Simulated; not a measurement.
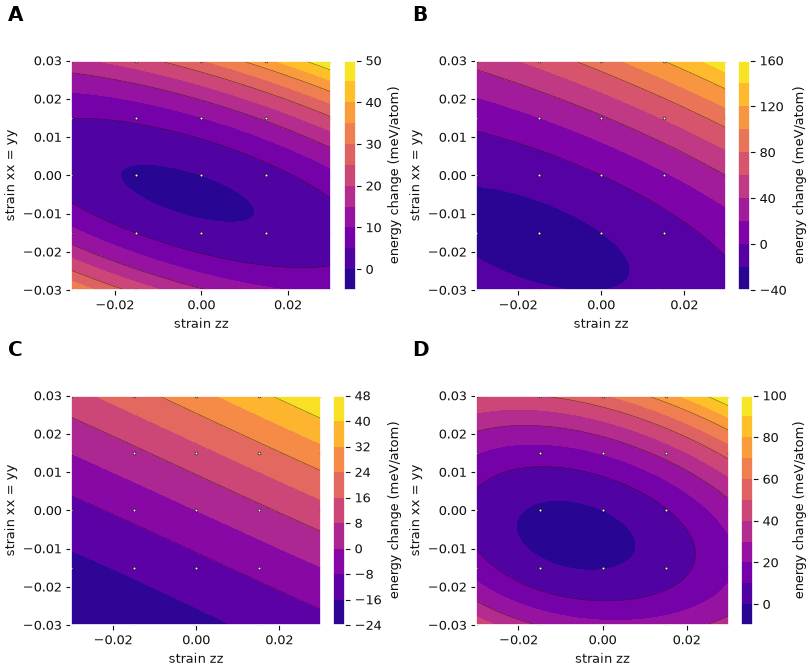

Each panel shows the map of the energy change over strain zz and strain xx = yy for one of these solids: Bi, R-3m (No. 166), 35.4 Å³/atom; Nb, Im-3m (No. 229), 18.4 Å³/atom; Sr, Im-3m (No. 229), 57.0 Å³/atom; ZrC, Fm-3m (No. 225), 13.0 Å³/atom.

Calculation: biaxial strain in the xy plane and strain along z of a crystal, fractional coordinates fixed, by plane-wave density functional theory with PAW datasets, free energies less that of the undisturbed cell, pressure positive in compression. Level: PBEsol, no spin polarisation.

Which panel belongs to which solid?

Answer. A is Bi (energy change from −0.35 meV/atom to 49.89 meV/atom); B is Nb (energy change from −25 meV/atom to 154 meV/atom); C is Sr (energy change from −22.05 meV/atom to 47.58 meV/atom); D is ZrC (energy change from −1 meV/atom to 99 meV/atom).

For Bi, limits of the calculation: reference crystal is not relaxed.

For Nb, limits of the calculation: reference crystal is not relaxed.

For Sr, limits of the calculation: reference crystal is not relaxed.

For ZrC, limits of the calculation: reference crystal is not relaxed.

Cost: 99 of the runs behind this (PBEsol single point) took 3 to 20 s of wall time each (median 11 s), on one thread of Arm Neoverse N1 or Arm Neoverse V1. Launch command: `dft run input.yaml --threads 1 --pin off --max-ram 2560MiB --backend cpu --events-out ev --progress --plain --runs-dir out`. The hosts were shared, so the times are rough. The program was a development build.
